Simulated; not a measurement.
**What a change does: single-point calculation on TiGeSb**

System: TiGeSb (P4/nmm, 6 atoms in the cell).
Method of the first run: DFT PBEsol, scalar-relativistic, plane waves, PAW, no spin polarisation.

The structure derives from an entry of the Crystallography Open Database. Text and figures count atoms from 1; the logs count them from 0 in places.

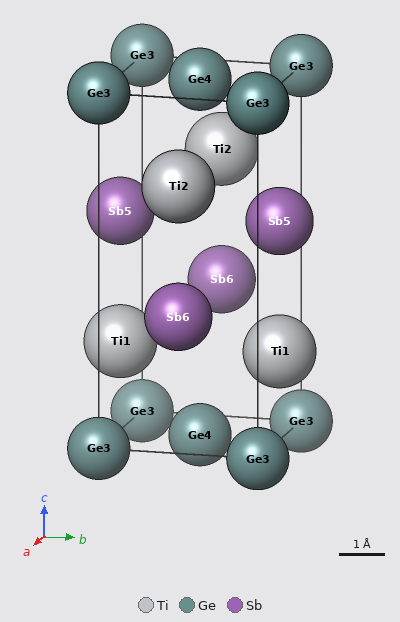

Fig. 1: The input geometry (spheres-only view of the cell of the calculation, seen slightly off an axis; atoms are numbered from 1 in the order of the input). An atom can appear more than once, as a periodic image.

**The input, the first run**
```yaml
crystal:
  lattice:
    - [3.7022, 0.0, 0.0]
    - [0.0, 3.7022, 0.0]
    - [0.0, 0.0, 8.2137]
  atoms:
    - { symbol: Ti, position: [0.5, 0.0, 0.24875] }
    - { symbol: Ti, position: [0.0, 0.5, 0.75125] }
    - { symbol: Ge, position: [0.0, 0.0, 0.0] }
    - { symbol: Ge, position: [0.5, 0.5, 0.0] }
    - { symbol: Sb, position: [0.5, 0.0, 0.61556] }
    - { symbol: Sb, position: [0.0, 0.5, 0.38444] }
basis:
  ecutwfc: 420
kpoints:
  mp_grid: { grid: [10, 10, 6] }
hamiltonian:
  xc: pbesol
scf:
  occupations: { method: gaussian, width: 0.1 }
output:
  forces: true
  stress: true
  eigenvalues: true
  populations: true
```

Launched with:
```bash
dft run input.yaml --threads 1 --pin off --max-ram 2560MiB --backend cpu --events-out ev --progress --plain --runs-dir out
```

Hardware: 1 thread of Arm Neoverse V2, 24 GiB of memory available, shared host.

**Output, shortened to warnings, some set-up lines, iterations and results (the first run)**
```
Basis set: ecut = 420 eV, 2203 PW (Γ), exchange–correlation on 50×50×120 points (8 copies of the dense FFT grid, shifted against one another)
Symmetry: 16 space group operations
k-points: 84 of 600
Initial density: superposition of atomic densities (neutral atoms: chi_scale 0, normalization atom), corrected by the library's trained network
[...]
SCF iter   1: F=—  HF=-26274.061669 eV  |F-HF|=—  |Δ(HF+E_count)|=         —  Δρ=7.31e-3  dr2=8.94e-2  ethr=1.77e-3  ⟨swp⟩=6.3  Hψ=17396  notcnv=0  defer=18
SCF iter   2: F=—  HF=-26274.050466 eV  |F-HF|=—  |Δ(HF+E_count)|=   1.12e-2  Δρ=3.30e-3  dr2=2.60e-2  ethr=1.09e-4  ⟨swp⟩=2.0  Hψ=5407  notcnv=0  defer=177
SCF iter   3: F=—  HF=-26274.047384 eV  |F-HF|=—  |Δ(HF+E_count)|=   3.08e-3  Δρ=7.83e-4  dr2=3.82e-3  ethr=3.17e-5  ⟨swp⟩=2.0  Hψ=4550  notcnv=0  defer=177
SCF iter   4: F=—  HF=-26274.046922 eV  |F-HF|=—  |Δ(HF+E_count)|=   4.63e-4  Δρ=3.90e-4  dr2=1.05e-3  ethr=4.66e-6  ⟨swp⟩=2.0  Hψ=5353  notcnv=0  defer=177
SCF iter   5: F=—  HF=-26274.046717 eV  |F-HF|=—  |Δ(HF+E_count)|=   2.04e-4  Δρ=1.54e-4  dr2=9.13e-5  ethr=1.28e-6  ⟨swp⟩=2.0  Hψ=5920  notcnv=0  defer=177
SCF iter   6: F=—  HF=-26274.046686 eV  |F-HF|=—  |Δ(HF+E_count)|=   3.14e-5  Δρ=3.54e-5  dr2=2.26e-6  ethr=1.11e-7  ⟨swp⟩=2.0  Hψ=4721  notcnv=0  defer=177
SCF iter   7: F=—  HF=-26274.046686 eV  |F-HF|=—  |Δ(HF+E_count)|=   2.35e-7  Δρ=1.16e-5  dr2=2.09e-7  ethr=2.75e-9  ⟨swp⟩=2.0  Hψ=5938  notcnv=0  defer=177
SCF iter   8: F=-26274.046686 eV  HF=-26274.046686 eV  |F-HF|=1.76e-8  |Δ(HF+E_count)|=   5.02e-8  Δρ=3.73e-6  dr2=2.57e-8  ethr=1.22e-10  ⟨swp⟩=9.1  Hψ=16191  notcnv=0
SCF 1 converged in 8 iterations: F = -26274.046686 eV  dr2 = 2.57e-8
SCF converged after 8 iterations
Free energy (F): -26274.046686 eV
Harris-Foulkes:  -26274.046686 eV  (|F-HF|=1.76e-8)
Internal energy: -26274.033656 eV  (E = F + TS)
E sigma→0 (E₀):  -26274.040171 eV
Entropy (-TS):   -0.013030 eV (-2.172 meV/atom)
Fermi energy:    13.261611 eV
--- Per-component energies (eV) ---
  E_band       = -698.912878
  E_kinetic    = 1189.149746
  E_local      = -8596.430657  (includes V_loc(G=0)·N_el)
  E_nonlocal   = 1590.713353
  E_hartree    = 3825.541361
  E_xc         = -622.939078
  E_vxc        = -572.029809  (∫ρ·V_xc dr)
  E_paw        = -15005.949110  (= ΣΔE_a)
  E_vpaw       = -1961.393272  (= ΣTr[D̂ρ^β])
  E_aug_tail   = 0.000788  (compensation charges beyond the density's cutoff)
  E_ewald      = -8656.898414
  E_core_change = 2.778355  (= ΣΔE_core)
  E_smearing   = -0.013030  (= −TS)
  E_closure    = -0.000000  (closes the sum)
  Σ components = -26274.046686   (vs F -26274.046686, Δ=0.00e0)
--- Forces (eV/Å), atoms counted from 1 ---
  atom   1  Ti     0.00000000     0.00000000    -0.12135575
  atom   2  Ti    -0.00000000     0.00000000     0.12135575
  atom   3  Ge     0.00000000     0.00000000     0.00000000
  atom   4  Ge    -0.00000000     0.00000000    -0.00000000
  atom   5  Sb     0.00000000     0.00000000     0.05737894
  atom   6  Sb    -0.00000000     0.00000000    -0.05737894
  max |Σ_I F_I| component: 6.94e-18 eV/Å
--- Stress (GPa, compression-positive) ---
       -2.437986       0.000000      -0.000000
        0.000000      -2.437986      -0.000000
       -0.000000      -0.000000      -2.587799
  P = ⅓ Tr σ = -2.4879 GPa (-24.879 kbar)
--- Löwdin populations: 6 sites ---
  site symbol       q [e]
     0     Ti     11.5609
     1     Ti     11.5609
     2     Ge     14.2189
     3     Ge     14.2189
     4     Sb     15.0670
     5     Sb     15.0670
  spilling = 0.003737 (of n_electrons = 82.000000)
```

The input of the second run differs as follows (lines with − go, lines with + come):
```diff
-  mp_grid: { grid: [10, 10, 6] }
+  mp_grid: { grid: [6, 6, 2] }
-  populations: true
```

What does this change do to the results?

The free energy of the second run is 2.5 meV per atom higher, which measures how much it depends on this numerical setting. The number of SCF iterations is the same. The irreducible k-points go from 84 to 20. On the same kind of shared host the second run took about 0.21 times as long.

**Output, shortened to warnings, some set-up lines, iterations and results (the second run)**
```
Basis set: ecut = 420 eV, 2203 PW (Γ), exchange–correlation on 50×50×120 points (8 copies of the dense FFT grid, shifted against one another)
Symmetry: 16 space group operations
k-points: 20 of 72
Initial density: superposition of atomic densities (neutral atoms: chi_scale 0, normalization atom), corrected by the library's trained network
[...]
SCF iter   1: F=—  HF=-26274.046825 eV  |F-HF|=—  |Δ(HF+E_count)|=         —  Δρ=7.34e-3  dr2=8.96e-2  ethr=1.77e-3  ⟨swp⟩=6.3  Hψ=4142  notcnv=0  defer=4
SCF iter   2: F=—  HF=-26274.035589 eV  |F-HF|=—  |Δ(HF+E_count)|=   1.12e-2  Δρ=3.36e-3  dr2=2.55e-2  ethr=1.09e-4  ⟨swp⟩=2.0  Hψ=1287  notcnv=0  defer=39
SCF iter   3: F=—  HF=-26274.032432 eV  |F-HF|=—  |Δ(HF+E_count)|=   3.16e-3  Δρ=7.65e-4  dr2=3.17e-3  ethr=3.11e-5  ⟨swp⟩=2.0  Hψ=1089  notcnv=0  defer=39
SCF iter   4: F=—  HF=-26274.032009 eV  |F-HF|=—  |Δ(HF+E_count)|=   4.24e-4  Δρ=3.94e-4  dr2=9.21e-4  ethr=3.86e-6  ⟨swp⟩=2.0  Hψ=1295  notcnv=0  defer=39
SCF iter   5: F=—  HF=-26274.031823 eV  |F-HF|=—  |Δ(HF+E_count)|=   1.86e-4  Δρ=1.45e-4  dr2=9.10e-5  ethr=1.12e-6  ⟨swp⟩=2.0  Hψ=1404  notcnv=0  defer=39
SCF iter   6: F=—  HF=-26274.031791 eV  |F-HF|=—  |Δ(HF+E_count)|=   3.19e-5  Δρ=3.56e-5  dr2=2.72e-6  ethr=1.11e-7  ⟨swp⟩=2.0  Hψ=1124  notcnv=0  defer=39
SCF iter   7: F=—  HF=-26274.031791 eV  |F-HF|=—  |Δ(HF+E_count)|=   2.69e-7  Δρ=1.18e-5  dr2=2.64e-7  ethr=3.32e-9  ⟨swp⟩=2.0  Hψ=1416  notcnv=0  defer=39
SCF iter   8: F=-26274.031790 eV  HF=-26274.031790 eV  |F-HF|=2.06e-8  |Δ(HF+E_count)|=   5.55e-8  Δρ=3.75e-6  dr2=2.94e-8  ethr=1.22e-10  ⟨swp⟩=9.3  Hψ=3872  notcnv=0
SCF 1 converged in 8 iterations: F = -26274.031790 eV  dr2 = 2.94e-8
SCF converged after 8 iterations
Free energy (F): -26274.031790 eV
Harris-Foulkes:  -26274.031790 eV  (|F-HF|=2.06e-8)
Internal energy: -26274.017164 eV  (E = F + TS)
E sigma→0 (E₀):  -26274.024477 eV
Entropy (-TS):   -0.014626 eV (-2.438 meV/atom)
Fermi energy:    13.288356 eV
--- Per-component energies (eV) ---
  E_band       = -698.645055
  E_kinetic    = 1189.203508
  E_local      = -8596.738920  (includes V_loc(G=0)·N_el)
  E_nonlocal   = 1590.751185
  E_hartree    = 3825.812090
  E_xc         = -622.946154
  E_vxc        = -572.039852  (∫ρ·V_xc dr)
  E_paw        = -15005.979603  (= ΣΔE_a)
  E_vpaw       = -1961.441340  (= ΣTr[D̂ρ^β])
  E_aug_tail   = 0.000788  (compensation charges beyond the density's cutoff)
  E_ewald      = -8656.898414
  E_core_change = 2.778355  (= ΣΔE_core)
  E_smearing   = -0.014626  (= −TS)
  E_closure    = 0.000000  (closes the sum)
  Σ components = -26274.031790   (vs F -26274.031790, Δ=0.00e0)
--- Forces (eV/Å), atoms counted from 1 ---
  atom   1  Ti    -0.00000000     0.00000000    -0.13425049
  atom   2  Ti     0.00000000     0.00000000     0.13425049
  atom   3  Ge     0.00000000     0.00000000    -0.00000000
  atom   4  Ge    -0.00000000     0.00000000     0.00000000
  atom   5  Sb    -0.00000000     0.00000000     0.03808773
  atom   6  Sb     0.00000000     0.00000000    -0.03808773
  max |Σ_I F_I| component: 3.47e-17 eV/Å
--- Stress (GPa, compression-positive) ---
       -2.326847       0.000000      -0.000000
        0.000000      -2.326847      -0.000000
       -0.000000      -0.000000      -2.599792
  P = ⅓ Tr σ = -2.4178 GPa (-24.178 kbar)
```

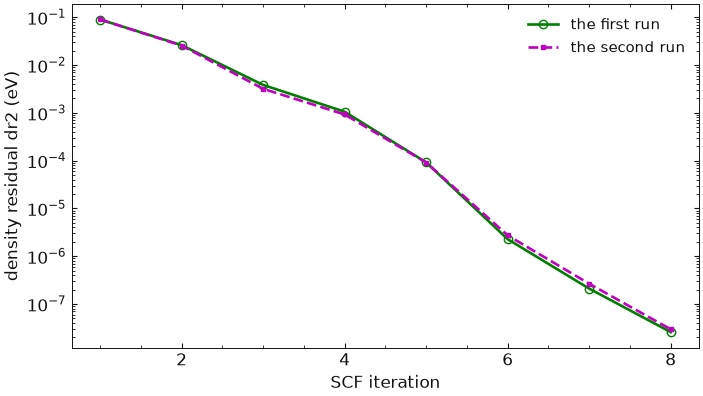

Fig. 2: Convergence of the two runs: density residual dr2 against the SCF iteration. The first run takes 8 iterations in all, and the second run takes 8.

**The two runs side by side**

| quantity | the first run | the second run |
| --- | --- | --- |
| outcome | converged | converged |
| free energy per atom (eV) | −4379.0078 | −4379.0053 |
| energy per atom, smearing taken to zero (eV) | −4379.0067 | −4379.0041 |
| gap on the mesh (eV) | 0.00 | 0.00 |
| pressure (GPa) | −2.49 | −2.42 |
| largest force (eV/Å) | 0.121 | 0.134 |
| SCF iterations | 8 | 8 |
| irreducible k-points | 84 | 20 |
| plane waves at Γ | 2203 | 2203 |
| wall time (shared host) | 29 s | 6 s |
